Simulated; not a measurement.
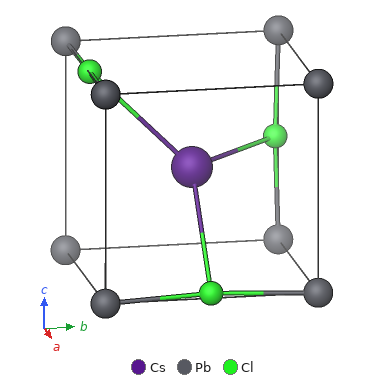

System: CsPbCl₃, space group R32 (No. 155). The picture shows the cell.

The given structure:
```
CELL_PARAMETERS angstrom
4.00316 2.31122 3.29556
-4.00316 2.31122 3.29556
0.00000 -4.62245 3.29556
ATOMIC_POSITIONS crystal
Cs 0.50000 0.50000 0.50000
Pb 0.00000 0.00000 0.00000
Cl 0.50000 0.01860 0.98140
Cl 0.01860 0.98140 0.50000
Cl 0.98140 0.50000 0.01860
```

Computed with an electronic-structure code: all atoms of one element of a crystal moved along a line, all else fixed, by plane-wave density functional theory with PAW datasets, free energies less that of the undisturbed cell, pressure positive in compression; scalar-relativistic. Level: PBEsol, no spin polarisation.

wave cutoff 420 eV; k mesh 6×6×6; occupations Gaussian; smearing width 0.05 eV; k shift (0, 0, 0) (mesh steps); start as given; moved element Cl; direction (−0.5, 0.866, 0) (Cartesian unit vector).

Predict the energy change, force along the direction (sum over moved atoms), pressure and gap on the k mesh against displacement. The displacement takes the values −0.300, −0.150, 0.000, 0.075, 0.225 Å.

The energy rises on both sides of the starting structure, which is therefore the lowest of these points. The energy change is 0.0828 eV/cell at displacement −0.300 Å and 0.0454 eV/cell at 0.225 Å; the lowest computed point is at displacement 0.000 Å (0.0000 eV/cell), and no other minimum shows among the points. The force along the direction (sum over moved atoms) falls from 0.66 eV/Å at displacement −0.300 Å to −0.47 eV/Å at 0.225 Å, and changes sign near 0.00 Å. The pressure goes from −0.095 GPa at displacement −0.300 Å to −0.358 GPa at 0.225 Å, not monotonically, with a low of −0.752 GPa at 0.000 Å. The gap on the k mesh stays open and runs from 2.090 eV at displacement −0.300 Å to 2.057 eV at 0.225 Å, with its least value, 2.022 eV, at 0.075 Å.

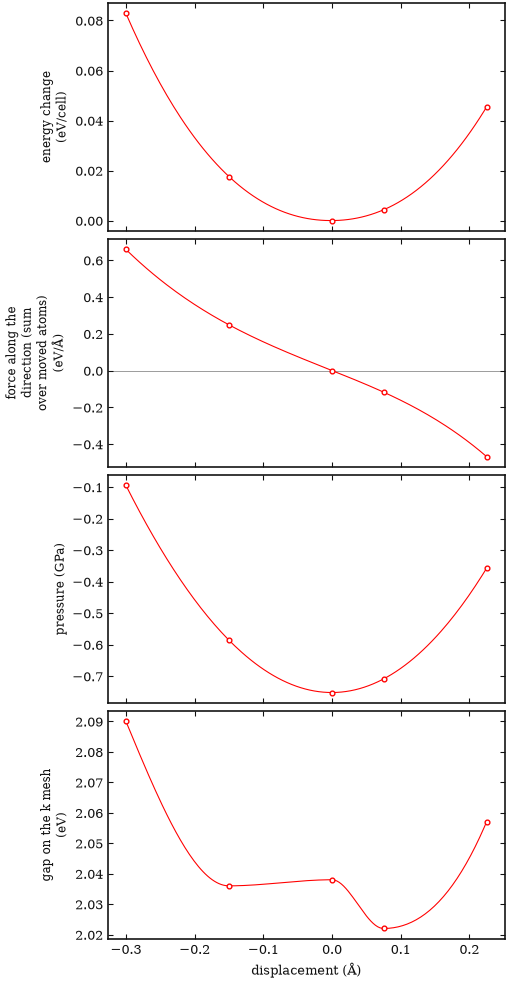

Note: reference crystal is not relaxed.

Cost: 5 of the runs behind this (PBEsol single point; inputs of 5 atoms) took 14 to 30 s of wall time each (median 29 s), on one thread (processor not recorded). The program was a development build.
